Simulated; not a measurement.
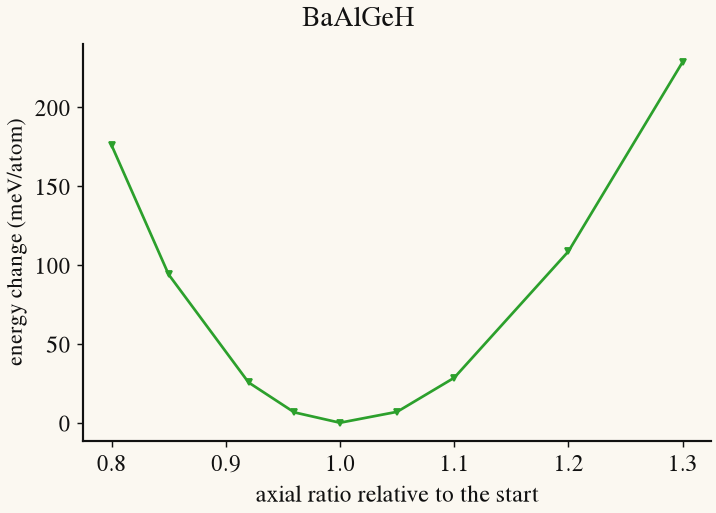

Caption: Energy change against relative axial ratio for BaAlGeH, space group P3m1 (No. 156).

The energy change is 176 meV/atom at relative axial ratio 0.80 and 229 meV/atom at 1.30; the lowest computed point is at relative axial ratio 1.00 (0 meV/atom), and no other minimum shows.

Calculation: deformation of a crystal at fixed volume, lengths along the axis scaled against those across it, fractional coordinates fixed, by plane-wave density functional theory with PAW datasets, free energies less that of the undisturbed cell; scalar-relativistic. Level: LDA, no spin polarisation.

- wave cutoff: 420 eV
- k mesh: 9×9×6
- occupations: Gaussian
- smearing width: 0.05 eV
- k shift: (0, 0, 0) (mesh steps)
- start: as given
- path: axial
- axis direction: (0, 0, 1) (Cartesian unit vector)

The given structure:
```yaml
crystal:
  lattice:
    - [4.34484, 0.00000, 0.00000]
    - [-2.17242, 3.76274, 0.00000]
    - [0.00000, 0.00000, 5.21606]
  atoms:
    - { symbol: Ba, position: [0.00000, 0.00000, 0.00000] }
    - { symbol: Al, position: [0.66667, 0.33333, 0.53950] }
    - { symbol: Ge, position: [0.33333, 0.66667, 0.45510] }
    - { symbol: H, position: [0.66667, 0.33333, 0.87030] }
```

Keep in mind: gap closes along the scan on a mesh chosen for the insulator; odd k mesh can miss points on the zone edge; reference crystal is not relaxed; the atomic fractions, and in a volume scan the shape, are frozen while scaling, which makes layered, chain and framework solids too stiff.

Timing: 9 of the runs behind this (LDA single point; inputs of 4 atoms) needed 7.6 to 8.9 s of wall time each (median 8.6 s), on one thread (processor not recorded). The program was a development build.
